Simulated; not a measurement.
## Band-structure calculation of Si

System: Si (Fd-3m, 2 atoms in the cell).
Method: DFT, PBEsol, PAW with the program's default frozen-core files, scalar-relativistic, no spin polarisation.

The structure derives from a Materials Project entry. It belongs to a series of runs on one base structure; here: functional pbesol, PAW files.

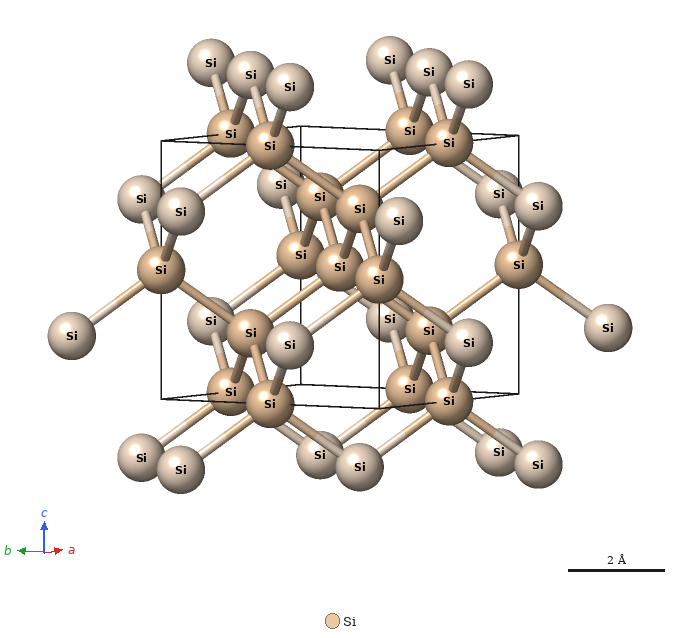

The input geometry (ball-and-stick view of the cell 4 times as large as that of the calculation, set on its symmetry axes, seen at an oblique angle; neighbours outside the cell are drawn fainter).

Key numbers

| quantity | value |
| --- | --- |
| outcome | converged |
| space group (tolerance 0.01 Å) | Fd-3m (227) |
| electrons treated | 8 |
| free energy | −1242.9840 eV |
| Fermi energy | 6.342 eV |
| pressure | −0.51 GPa |
| field gradient V_zz (10²¹ V/m²) | zero at all sites |
| electronic character | gap of 0.48 eV |
| largest force (length of the vector) | under 0.001 eV/Å |
| hardware | 1 thread of an Arm (aarch64) CPU, shared host |
| wall time | 2.1 s |
| peak memory | 0.29 GiB |

Input file
```yaml
crystal:
  lattice:
    - [0.0, 2.7218511865, 2.7218511865]
    - [2.7218511865, 0.0, 2.7218511865]
    - [2.7218511865, 2.7218511865, 0.0]
  atoms:
    - { symbol: Si, position: [0.75, 0.75, 0.75] }
    - { symbol: Si, position: [0.5, 0.5, 0.5] }
kpoints:
  mp_grid: { grid: [10, 10, 10] }
  band_path:
    path:
      - [0.0, 0.0, 0.0]
      - [0.5, 0.0, 0.5]
      - [0.625, 0.25, 0.625]
      - [0.375, 0.375, 0.75]
      - [0.0, 0.0, 0.0]
      - [0.5, 0.5, 0.5]
      - [0.5, 0.25, 0.75]
      - [0.5, 0.0, 0.5]
    npoints: 5
scf:
  occupations: { method: fermi_dirac, width: 0.02 }
hamiltonian:
  xc: pbesol
  pseudopotentials: { kind: paw }
output:
  forces: true
  stress: true
  eigenvalues: true
  efg: { contact_densities: true }
```

What the program printed
```
Engine: dft, aarch64-unknown-linux-gnu
Pseudopotentials: kind: paw
Pseudopotential: Si, paw, valence charge 4, recommended cutoff 420 eV (normal), Si.paw
Functional definition: PBEsol
  exchange = pbesol_x
  correlation = pbesol_c
Crystal: 2 atoms, lattice volume = 40.330 Å³
Basis set: ecut = 420 eV, 749 PW (Γ), exchange–correlation on 54×54×54 points (8 copies of the dense FFT grid, shifted against one another)
Bands: 8, of which v1, the nominal top of the filled ones, is band 4 counted from 1 (3 counted from 0)
Symmetry: 48 space group operations
Space group: Fd-3m (ITA 227), of the structure as read, at distance tolerance 3.4e-5 Å
k-points: 47 of 1000
Non-local potential: Si, projectors of the file, l = 0: 2, l = 1: 2, l = 2: 2
PAW form: soft (Blöchl's): semilocal exchange-correlation on the pseudo side does not see the compensation charge
PAW frozen core: Si, regenerated for the run's functional, and the local potential with it (the file was generated under x = pbe(κ = 0.804, μ = 0.2195149727645171), c = pbe(β = 0.06672455060314922))
PAW one-centre angular grid: Si, 110 points (default); XC on 64 Gauss nodes
Initial density: superposition of atomic densities (neutral atoms: chi_scale 0, normalization atom), corrected by the library's trained network
Initial wavefunctions: pseudopotential atomic-orbital guess
Functional: x = pbesol(κ = 0.804, μ = 0.12345679012345678), c = pbesol(β = 0.046)
SCF iter   1: F=—  HF=-1242.984460 eV  |F-HF|=—  |Δ(HF+E_count)|=         —  Δρ=2.96e-3  dr2=4.03e-3  ethr=1.77e-3  ⟨swp⟩=6.1  Hψ=3400  notcnv=0
preconditioner: auto → none  [insulator: Δε(μ)=0.461 eV  Ē_g=9.388 eV  σ=0.020 eV  W_gap=1.00  n_scr=8 (ndim 8)  ℏωp=16.5 eV  f_vac=0.000  D(μ)=0.00/eV (n_scr^D=0)  ε∞_Penn≈4.1]
SCF iter   2: F=—  HF=-1242.983985 eV  |F-HF|=—  |Δ(HF+E_count)|=   4.75e-4  Δρ=1.12e-3  dr2=4.80e-4  ethr=5.04e-5  ⟨swp⟩=2.6  Hψ=975  notcnv=0
SCF iter   3: F=—  HF=-1242.983961 eV  |F-HF|=—  |Δ(HF+E_count)|=   2.41e-5  Δρ=1.83e-4  dr2=8.33e-6  ethr=6.01e-6  ⟨swp⟩=2.0  Hψ=564  notcnv=0
SCF iter   4: F=—  HF=-1242.983957 eV  |F-HF|=—  |Δ(HF+E_count)|=   4.01e-6  Δρ=1.77e-5  dr2=9.60e-8  ethr=1.04e-7  ⟨swp⟩=2.0  Hψ=532  notcnv=0
iter 5 did not close the SCF: its close was put off for the readings that it lacked (scf_convergence_deferred on its scf_iter line)
SCF iter   5: F=-1242.983957 eV  HF=-1242.983957 eV  |F-HF|=5.17e-10  |Δ(HF+E_count)|=   1.62e-8  Δρ=5.03e-6  dr2=5.70e-9  ethr=1.20e-9  ⟨swp⟩=1.8  Hψ=488  notcnv=0
SCF iter   6: F=-1242.983957 eV  HF=-1242.983957 eV  |F-HF|=2.41e-11  |Δ(HF+E_count)|=   1.02e-9  Δρ=5.12e-7  dr2=7.09e-11  ethr=7.13e-11  ⟨swp⟩=1.6  Hψ=1161  notcnv=0
SCF 1 converged in 6 iterations: F = -1242.983957 eV  dr2 = 7.09e-11
  greatest PAW one-centre occupation: 0.637 electrons in one spin orbital (limit 2), on the Si atom at site 1 (counted from 0), in its partial waves of l = 0
NSCF: frozen V_eff on 36 k-points
SCF converged after 6 iterations
Free energy (F): -1242.983957 eV
Harris-Foulkes:  -1242.983957 eV  (|F-HF|=2.41e-11)
Internal energy: -1242.983957 eV  (E = F + TS)
E sigma→0 (E₀):  -1242.983957 eV
Entropy (-TS):   -0.000000 eV (-0.000 meV/atom)
Fermi energy:    6.341640 eV
--- Per-component energies (eV) ---
  E_band       = 8.337527
  E_kinetic    = 80.341673
  E_local      = -55.039535  (includes V_loc(G=0)·N_el)
  E_nonlocal   = 52.032350
  E_hartree    = 14.717002
  E_xc         = -109.243847
  E_vxc        = -93.514283  (∫ρ·V_xc dr)
  E_paw        = -997.868773  (= ΣΔE_a)
  E_vpaw       = -4.916736  (= ΣTr[D̂ρ^β])
  E_aug_tail   = 0.000012  (compensation charges beyond the density's cutoff)
  E_ewald      = -227.985960
  E_core_change = 0.063121  (= ΣΔE_core)
  E_smearing   = -0.000000  (= −TS)
  E_closure    = 0.000000  (closes the sum)
  Σ components = -1242.983957   (vs F -1242.983957, Δ=0.00e0)
--- Forces (eV/Å), atoms counted from 1 ---
  atom   1  Si     0.00000000    -0.00000000     0.00000000
  atom   2  Si     0.00000000    -0.00000000     0.00000000
  max |Σ_I F_I| component: 4.63e-17 eV/Å
--- Stress (GPa, compression-positive) ---
       -0.512963      -0.000000       0.000000
       -0.000000      -0.512963      -0.000000
        0.000000      -0.000000      -0.512963
  P = ⅓ Tr σ = -0.5130 GPa (-5.130 kbar)
--- PAW observables at the nuclei: V_zz in 10²¹ V/m², potentials from the cell's mean, atoms counted from 1 ---
  atom   1  Si V_zz =    +0.000000   η = 0.0000   by run symmetry: forbidden
            electrostatic potential = -1358.289925 V   contact ρ = 12761.601125 e/Å³
  atom   2  Si V_zz =    +0.000000   η = 0.0000   by run symmetry: forbidden
            electrostatic potential = -1358.289925 V   contact ρ = 12761.601125 e/Å³
--- Band table (eV; the first three rows and the last of 47) ---
  k-point 0: bands = ["-5.8319", "6.1068", "6.1068", "6.1068", "8.6238", "8.6238", "8.6238", "9.3359"]
  k-point 1: bands = ["-5.7014", "4.9508", "5.9073", "5.9073", "8.6092", "8.9162", "8.9162", "10.2795"]
  k-point 2: bands = ["-5.3158", "3.0863", "5.5263", "5.5263", "8.2369", "9.4218", "9.4218", "12.0330"]
  k-point 46: bands = ["-1.5501", "-1.5501", "2.3120", "2.3120", "9.4491", "9.4491", "11.9446", "11.9446"]
```

File bands.tsv
```
# k_distance	band_0	band_1	band_2	band_3	band_4	band_5	band_6	band_7
# fermi_ev = 6.341640
# lock_threshold_ev = 1e-6
# [0, 0, 0] at k_distance = 0.000000
# [0.5, 0, 0.5] at k_distance = 1.154212
# [0.625, 0.25, 0.625] at k_distance = 1.562287
# [0.375, 0.375, 0.75] at k_distance = 2.269095
# [0, 0, 0] at k_distance = 3.493321
# [0.5, 0.5, 0.5] at k_distance = 4.492898
# [0.5, 0.25, 0.75] at k_distance = 5.309049
# [0.5, 0, 0.5] at k_distance = 5.886155
# levels_relative_to = fermi_ev
# free_energy_ev = -1242.983957
# largest_residual_norms_ev = 9.683e-4 1.091e-3 1.300e-3 1.511e-3 6.947e-4 1.226e-3 1.507e-3 2.409e-3
0.000000	-12.173580	-0.234860	-0.234860	-0.234860	2.282118	2.282118	2.282118	2.994221
0.230842	-11.999195	-1.183796	-0.814907	-0.814907	1.888290	3.074016	3.074016	3.833281
0.461685	-11.479933	-2.867040	-1.726811	-1.726811	1.147033	3.551096	4.607169	4.607169
0.692527	-10.628388	-4.651524	-2.466914	-2.466914	0.536378	2.075045	6.351767	6.351767
0.923369	-9.468506	-6.406893	-2.930823	-2.930823	0.248745	0.971618	8.192925	8.192925
1.154212	-8.040576	-8.040576	-3.087991	-3.087991	0.373540	0.373540	9.760553	9.760553
1.235827	-8.049579	-8.017018	-3.234089	-3.070425	0.393887	0.591668	9.536719	9.632007
1.317442	-8.080771	-7.946375	-3.579591	-3.017983	0.454701	1.157036	9.025091	9.301291
1.399057	-8.146294	-7.828751	-3.974769	-2.931342	0.555292	1.930673	8.413311	8.861188
1.480672	-8.263753	-7.664316	-4.319925	-2.811733	0.694415	2.827739	7.780096	8.333595
1.562287	-8.449256	-7.453313	-4.559554	-2.660890	0.870149	3.802586	7.156201	7.677301
1.703649	-8.573597	-7.309971	-4.554534	-2.857831	1.437486	4.342130	5.887512	6.852913
1.845010	-8.656972	-7.206463	-4.416532	-3.243486	2.629424	4.111969	5.138610	6.002962
1.986372	-8.656972	-7.206463	-4.416532	-3.243486	2.629424	4.111969	5.138610	6.002962
2.127733	-8.573597	-7.309971	-4.554534	-2.857831	1.437486	4.342130	5.887512	6.852913
2.269095	-8.449256	-7.453313	-4.559554	-2.660890	0.870149	3.802586	7.156201	7.677301
2.513940	-9.385022	-6.544547	-4.522979	-2.051107	1.580108	5.450285	5.715332	6.496009
2.758785	-10.492902	-5.234881	-3.655441	-1.315450	2.379584	4.078834	4.381750	5.543451
3.003631	-11.402388	-3.556679	-2.352641	-0.677735	2.754274	3.084314	3.330139	5.303554
3.248476	-11.977903	-1.615321	-0.964835	-0.327912	2.483109	2.602889	2.608158	4.270800
3.493321	-12.173580	-0.234860	-0.234860	-0.234860	2.282118	2.282118	2.282118	2.994221
3.693236	-12.043007	-1.390795	-0.434325	-0.434325	2.267588	2.574603	2.574603	3.937850
3.893152	-11.657451	-3.255325	-0.815313	-0.815313	1.895291	3.080183	3.080183	5.691363
4.093067	-11.043203	-5.039375	-1.149180	-1.149180	1.527308	3.244785	3.244785	7.241477
4.292983	-10.296451	-6.514058	-1.360413	-1.360413	1.285774	3.122955	3.122955	7.390765
4.492898	-9.843630	-7.212879	-1.431591	-1.431591	1.203178	3.045833	3.045833	7.271650
4.656128	-9.756562	-7.167705	-2.102129	-1.596996	1.776110	2.912810	3.426603	7.608787
4.819358	-9.497985	-7.063400	-3.210117	-2.073832	2.467267	2.780718	4.715088	7.454365
4.982588	-9.077311	-7.027885	-4.087328	-2.761482	2.918088	3.039287	6.158194	6.541194
5.145819	-8.517205	-7.296224	-4.394035	-3.495127	3.344687	3.670927	5.072536	5.519376
5.309049	-7.874309	-7.874309	-4.108129	-4.108129	3.940907	3.940907	4.684415	4.684415
5.424470	-7.891702	-7.891702	-4.029648	-4.029648	3.107448	3.107448	5.602968	5.602968
5.539891	-7.935551	-7.935551	-3.811819	-3.811819	2.100617	2.100617	6.866809	6.866809
5.655312	-7.986748	-7.986748	-3.507788	-3.507788	1.235460	1.235460	8.161480	8.161480
5.770734	-8.026031	-8.026031	-3.216380	-3.216380	0.611798	0.611798	9.314600	9.314600
5.886155	-8.040576	-8.040576	-3.087991	-3.087991	0.373540	0.373540	9.760553	9.760553
```

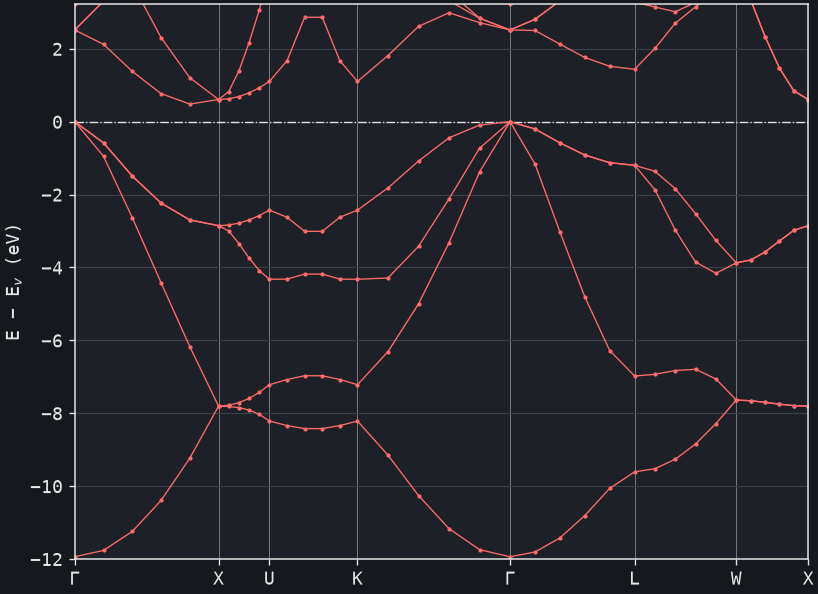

Band structure along Γ–X–U–K–Γ–L–W–X, with energies from the valence-band top. There is a gap of 0.48 eV on this path, indirect, from Γ to between Γ and X.
